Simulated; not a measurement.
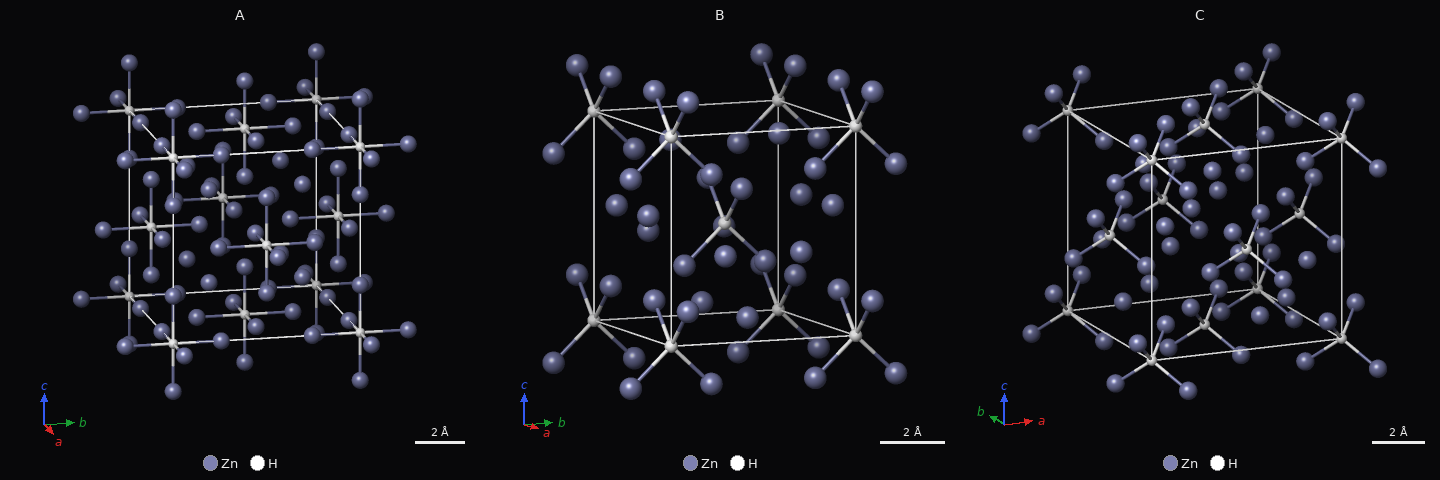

Three structures of Zn8H, each relaxed to rest (conventional cells in solid outline, small ones repeated, each panel with its own scale). Method: DFT PBE, scalar-relativistic, plane waves, PAW, without spin polarisation.

Question: Give the type and space group of each panel.

Answer: A: 36 atoms a cell on a face-centred cubic lattice, Fm-3m; B: 18 atoms a cell on a body-centred tetragonal lattice, I-4m2; C: 36 atoms a cell on a face-centred cubic lattice, F-43m.

Question: Which of these is lowest in energy, and how far above it do the others lie?

Answer: C, then B (+15 meV/atom) and A (+39 meV/atom), energies at zero smearing.

Question: Collect the results in a table.

Answer:
| panel | structure | E − E(lowest) (meV/atom) | volume (Å³/atom) | gap (eV) |
| --- | --- | --- | --- | --- |
| C | F-43m | 0 | 14.2 | metal |
| B | I-4m2 | 15 | 14.5 | metal |
| A | Fm-3m | 39 | 14.1 | metal |

Some of these may be structure types tried for this composition rather than known phases, and the most stable form need not be among them. Gaps are taken on the k-mesh, the band path or extra points of each run.

Time and hardware: 3 timed runs behind this (PBE cell relaxation; inputs of 9 atoms) needed 20 to 29 s of wall time each, on 2 threads of AMD EPYC 9R45 (Zen 5) or Arm Neoverse V1. The hosts were shared, so the times are rough. The program was a development build.
